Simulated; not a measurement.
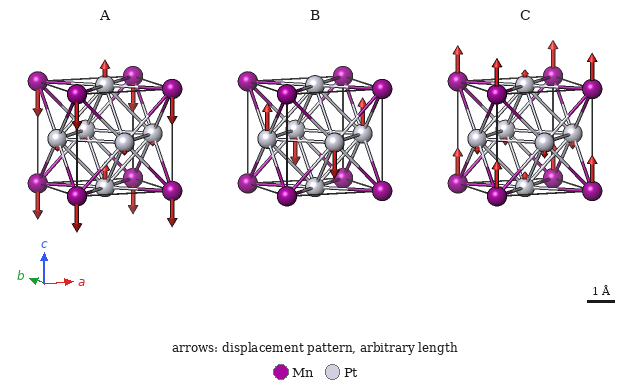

Three optical modes of a crystal of MnPt3 at the zone centre, in no order (one member of each degenerate set). Displacements are drawn as red arrows; their common scale and sign are arbitrary. A ball-and-stick model of the cell of the calculation, seen slightly off an axis.

Computed with an electronic-structure code, DFT PBEsol, scalar-relativistic, plane waves, PAW. (plane-wave cutoff 420 eV; k-point mesh 12 × 12 × 12; occupations gaussian; smearing width 0.2 eV; collinear spin)

The frequencies depend somewhat on the k-mesh and the smearing.

### Rank the modes by frequency, softest first.

B (124 cm⁻¹), A (171 cm⁻¹), C (209 cm⁻¹). B, T₂u: The Mn atoms stay at rest; all motion is along c; atoms of one kind move against one another, with no net shift of their sublattice. A, T₁u: All motion is along c; the kinetic energy is shared as Pt 62 %, Mn 38 %. C, T₁u: All motion is along c; the kinetic energy is shared as Mn 54 %, Pt 46 %. The crystal is metallic in this run.

The PBEsol phonon run behind this took 3.2 min of wall time on 2 threads of Intel Xeon 6975P-C (Granite Rapids), with a peak memory of 3.6 GiB. The command was `dft run input.yaml --threads 2 --pin off --max-ram 6144MiB --backend cpu --events-out ev --progress --plain --runs-dir out`. The host was shared, and the program was a development build.
